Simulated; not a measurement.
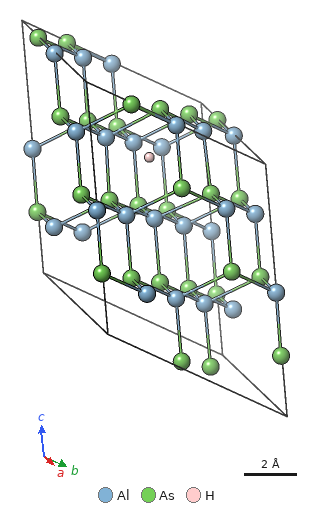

This is the input geometry for a relaxation of a defect cell of composition Al16As16H (cell charge −1). Style: ball-and-stick. Shown: the cell of the calculation (origin shifted), slightly off an axis.

Case: H interstitial, charge -1, atoms relaxed at the host's cell.

Level of theory: DFT PBE, scalar-relativistic, plane waves, PAW.

Input file:
```yaml
crystal:
  lattice:
    - [-5.7279123196, 5.7279123196, -5.7279123196]
    - [-5.7279123196, -5.7279123196, 5.7279123196]
    - [5.7279123196, 5.7279123196, 5.7279123196]
  atoms:
    - { symbol: Al, position: [0.7507400955, 0.7507400955, 0.5022980406] }
    - { symbol: Al, position: [0.5015579451, 0.0, 0.4992599045] }
    - { symbol: Al, position: [0.4984420549, 0.7477019594, 0.7484420549] }
    - { symbol: Al, position: [0.242600773, 0.242600773, 0.492600773] }
    - { symbol: Al, position: [0.2492599045, 0.0, 0.7515579451] }
    - { symbol: Al, position: [0.2522980406, 0.7507400955, 0.0007400955] }
    - { symbol: Al, position: [0.0, 0.5015579451, 0.4992599045] }
    - { symbol: Al, position: [0.0, 0.2492599045, 0.7515579451] }
    - { symbol: Al, position: [0.0, 0.0, 0.007399227] }
    - { symbol: Al, position: [0.0, 0.757399227, 0.25] }
    - { symbol: Al, position: [0.7477019594, 0.4984420549, 0.7484420549] }
    - { symbol: Al, position: [0.7507400955, 0.2522980406, 0.0007400955] }
    - { symbol: Al, position: [0.757399227, 0.0, 0.25] }
    - { symbol: Al, position: [0.4984420549, 0.4984420549, -0.0022980406] }
    - { symbol: Al, position: [0.5015579451, 0.2492599045, 0.25] }
    - { symbol: Al, position: [0.2492599045, 0.5015579451, 0.25] }
    - { symbol: As, position: [0.0, 0.0, 0.7537404076] }
    - { symbol: As, position: [0.75, 0.25, 0.75] }
    - { symbol: As, position: [0.7472541017, 0.0, -0.0027458983] }
    - { symbol: As, position: [0.4962595924, 0.4962595924, 0.7462595924] }
    - { symbol: As, position: [0.5, 0.25, 0.0] }
    - { symbol: As, position: [0.5037404076, 0.0, 0.25] }
    - { symbol: As, position: [0.25, 0.75, 0.75] }
    - { symbol: As, position: [0.25, 0.5, 0.0] }
    - { symbol: As, position: [0.2527458983, 0.2527458983, 0.25] }
    - { symbol: As, position: [0.2527458983, 0.0, 0.5027458983] }
    - { symbol: As, position: [0.0, 0.7472541017, -0.0027458983] }
    - { symbol: As, position: [0.0, 0.5037404076, 0.25] }
    - { symbol: As, position: [0.0, 0.2527458983, 0.5027458983] }
    - { symbol: As, position: [0.7472541017, 0.7472541017, 0.25] }
    - { symbol: As, position: [0.75, 0.5, 0.5] }
    - { symbol: As, position: [0.5, 0.75, 0.5] }
    - { symbol: H, position: [0.0, 0.0, 0.25] }
  host:
    lattice:
      - [0.0, 2.8639561598, 2.8639561598]
      - [2.8639561598, 0.0, 2.8639561598]
      - [2.8639561598, 2.8639561598, 0.0]
    atoms:
      - { symbol: Al, position: [0.0, 0.0, 0.0] }
      - { symbol: As, position: [0.75, 0.75, 0.75] }
total_charge: -1
basis:
  ecutwfc: 420
  xc_grid: 2
kpoints:
  mp_grid: { grid: [3, 3, 3], shift: [0.0, 0.0, 0.0] }
hamiltonian:
  xc: pbe
scf:
  occupations: { method: gaussian, width: 0.01 }
output:
  forces: true
  stress: false
  eigenvalues: true
  charged_corrections:
    defect_position: [0.0, 0.0, 0.25]
    epsilon: [[11.5641, 0.0, 0.0], [0.0, 11.5641, 0.0], [0.0, 0.0, 11.5641]]
  write_density: true
  write_potential: true
  elf: true
  volumetric_format: npy
relax:
  adjacent_minimum: "off"
  f_tol: 0.025
  max_steps: 45
```

Run as
```bash
dft run input.yaml --threads 4 --pin off --max-ram 10240MiB --backend cpu --events-out ev --progress --plain --runs-dir out
```

> Predict the outcome.

Over 3 geometry steps the energy falls by 0.300 eV per cell of the calculation. Largest force component: 0.44 eV/Å at the start, 0.0034 eV/Å at the end. The largest moves, 0.18 Å, are those of Al4, Al9, Al10 and Al13. Al9 goes along +c. Largest moves by element: Al 0.18 Å, As 0.08 Å. H stays in place. The lattice vectors keep their values. Some distances before and after: Al10–As28 2.517 → 2.620 Å, Al10–As26 2.476 → 2.463 Å, Al11–As27 2.480 → 2.473 Å, Al11–As20 2.480 → 2.485 Å. Bond angles that change, for instance: Al4–As25–Al9 105.1° → 94.9°, As19–Al13–As22 107.3° → 102.2°, As19–Al13–As29 111.6° → 115.7°. The run took 100 s on 4 threads of Arm Neoverse V2, with other jobs on the host, peak memory 2.4 GiB.

Step by step:

```json
{"step": "0", "E − E(0), meV/atom": "0.00", "largest force component, eV/Å": "0.4389"}
{"step": "1", "E − E(0), meV/atom": "-8.03", "largest force component, eV/Å": "0.1536"}
{"step": "2", "E − E(0), meV/atom": "-9.01", "largest force component, eV/Å": "0.0425"}
{"step": "3", "E − E(0), meV/atom": "-9.08", "largest force component, eV/Å": "0.0034"}
```

After the run, drawn alike:

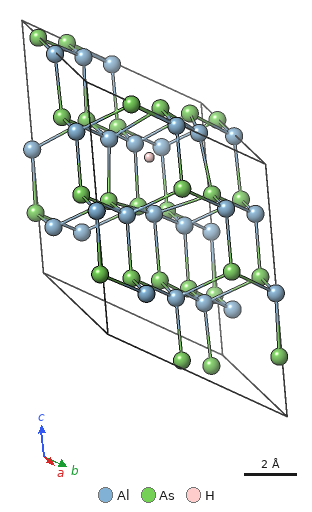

Limits of the set-up: the cell is charged, on a uniform background, and energies carry no finite-size correction.
